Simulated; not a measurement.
Zr16NO31: several calculations on one system

Part 1: Relaxation

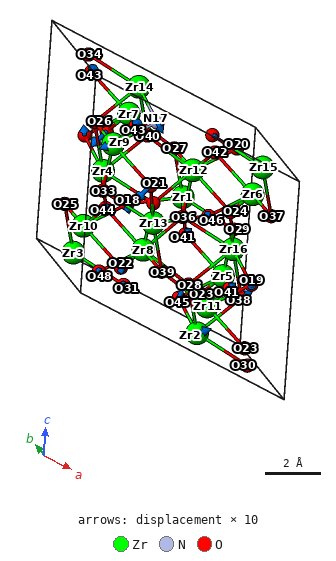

This is a relaxation of a defect cell of composition Zr16NO31. The starting structure is drawn; blue arrows show the displacements, 10 times their true length.

A ball-and-stick model of the cell of the calculation, seen slightly off an axis.

Case: N on a O site (e), charge +0, atoms relaxed at the host's cell.

Level of theory: DFT PBEsol, scalar-relativistic, plane waves, PAW. Set-up: plane-wave cutoff 420 eV; k-point mesh 2 × 2 × 2; occupations gaussian; smearing width 0.01 eV; mesh shifted by (0.5, 0.5, 0.5); collinear spin; atoms relaxed in a fixed cell; force threshold 0.025 eV/Å; at most 45 steps.

**Atoms of which element are displaced furthest, and by how much?**

Oxygen: up to 0.094 Å, against 0.059 Å for zirconium.

**What happened in the run?**

The largest move is that of an O atom, 0.094 Å roughly along [−1 −1 −1]. Largest moves by element: O 0.094 Å, Zr 0.059 Å, N 0.049 Å. The lattice vectors keep their values. Some distances before and after: N–Zr 2.050 → 2.100 Å, Zr–Zr 3.469 → 3.422 Å, N–Zr 2.152 → 2.195 Å, Zr–Zr 3.331 → 3.373 Å. Among the angles between lasting bonds that change: Zr–N–Zr 146.3° → 148.6°. Over 6 geometry steps the energy falls by 0.112 eV per cell of the calculation. The largest force component goes from 0.89 to 0.0031 eV/Å. Cost: 6.8 min on 4 threads of Arm Neoverse V2, with other jobs on the host, peak memory 2.9 GiB.

Part 2: Relaxation

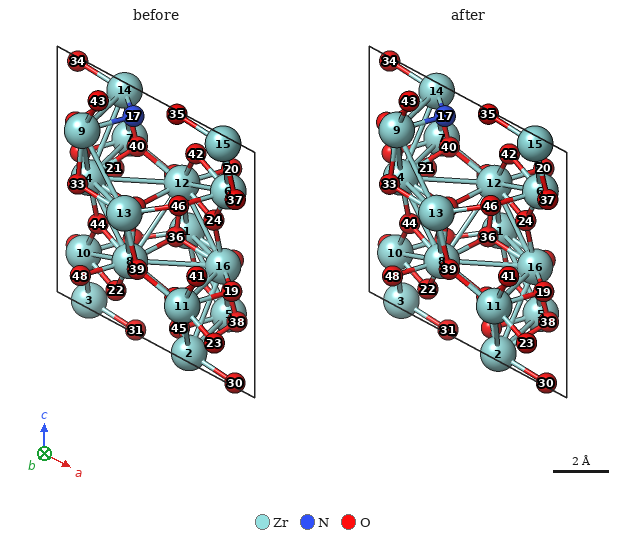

The structure of a defect cell of composition Zr16NO31 (cell charge −1) before (left) and after (right) a relaxation, at one scale.

Style: ball-and-stick. Shown: the cell of the calculation, along the b axis.

Case: N on a O site (e), charge -1, atoms relaxed at the host's cell.

All numbers below come from DFT PBEsol, scalar-relativistic, plane waves, PAW. (plane-wave cutoff 420 eV; k-point mesh 2 × 2 × 2; occupations gaussian; smearing width 0.01 eV; mesh shifted by (0.5, 0.5, 0.5); no spin polarisation; atoms relaxed in a fixed cell; force threshold 0.025 eV/Å; at most 45 steps)

What changed between the two?

Answer. After 4 accepted moves (5 points after the start) the energy has fallen by 0.547 eV per cell of the calculation. Largest force component: 2.4 eV/Å at the start, 0.012 eV/Å at the end. 1 step only repeated the SCF at the same geometry. A Zr atom moves most: 0.11 Å roughly along [−3 −1 −2]. Largest moves by element: Zr 0.11 Å, O 0.09 Å, N 0.04 Å. The cell stays as it was. Some distances before and after: Zr–Zr 3.373 → 3.234 Å, Zr–Zr 3.452 → 3.324 Å, N–Zr 2.195 → 2.091 Å, N–Zr 2.100 → 1.999 Å. Among the angles between lasting bonds that change: Zr–O–Zr 101.8° → 96.0°, Zr–O–Zr 104.9° → 100.0°, Zr–O–Zr 148.0° → 144.2°.

Limits of the set-up: the cell is charged, on a uniform background, and energies carry no finite-size correction.

Part 3: Defect

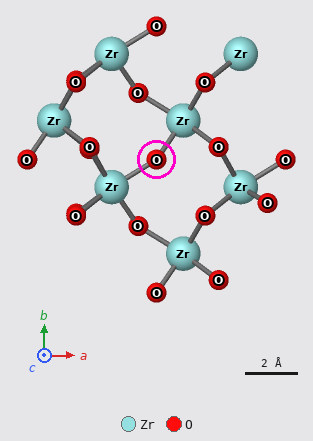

Perfect ZrO$_{2}$. Style: ball-and-stick. Shown: the atoms within 5.4 Å of one point, in a slice 3.4 Å thick across the line of sight, along the c axis.

Level of theory: DFT PBEsol, scalar-relativistic, plane waves, PAW. (plane-wave cutoff 420 eV; k-point mesh 2 × 2 × 2; occupations gaussian; smearing width 0.01 eV; mesh shifted by (0.5, 0.5, 0.5); no spin polarisation) The cell is small and the k-mesh coarse, so the numbers are rough. A uniform background neutralises the charged cell. The axes drawn are those of the host's conventional cell.

An oxygen atom is replaced by nitrogen at the ringed place, in charge state +1. The supercell has 48 sites, and the atoms are relaxed at the host's cell.

Q: How do the neighbours respond?

A: In the host the O atom has 3 Zr at 2.05 to 2.15 Å; the N atom ends with 3 Zr at 2.13 to 2.26 Å. Of the host's atoms, an oxygen atom moves furthest from its site, by 0.12 Å. The N atom itself moves 0.10 Å from where it was put.

The relaxed defect, seen from the same direction:

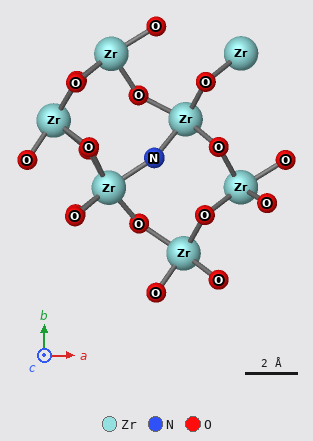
